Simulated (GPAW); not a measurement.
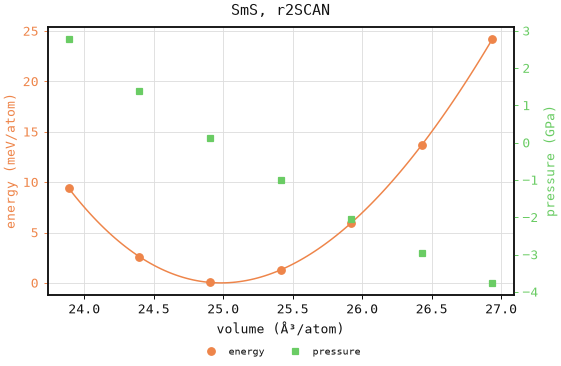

The picture above shows the energy and pressure against volume for SmS, space group Fm-3m (No. 225).

Cell as given: a = 4.158 Å, b = 4.158 Å, c = 4.158 Å, α = 60.00°, β = 60.00°, γ = 60.00°; 2 atoms.

Method: PAW DFT in plane waves, on a grid or in atomic orbitals, collinear spins; energies at scaled volumes of the given cell, shape and fractions fixed, counted from the fit's minimum, third-order Birch-Murnaghan fit (GPAW 26.7.0). Level: r2SCAN, collinear spin.

- k mesh: 6×6×6
- occupations: Fermi–Dirac
- smearing width: 0.05 eV
- potentials: GPAW PAW data sets (gpaw data 1.2.1)
- wave cutoff: 800 eV
- program settings: basis pw

Give the values behind the plot as a table.

| volume (Å³/atom) | energy (meV/atom) | pressure (GPa) |
| --- | --- | --- |
| 23.89 | 9.39 | 2.78 |
| 24.40 | 2.61 | 1.38 |
| 24.90 | 0.05 | 0.12 |
| 25.41 | 1.27 | −1.01 |
| 25.92 | 5.95 | −2.04 |
| 26.43 | 13.71 | −2.95 |
| 26.94 | 24.20 | −3.76 |

Note: compensation charges of f shells cut short; the fit and the printed pressures may not fully agree, or the minimum may lie near the end of the range; may lie on a higher state.

Timing: the r2SCAN equation of state behind this (2 atoms in its input) took 9.8 min on one thread of AMD EPYC 9R45 (Zen 5). The host was shared with other jobs.
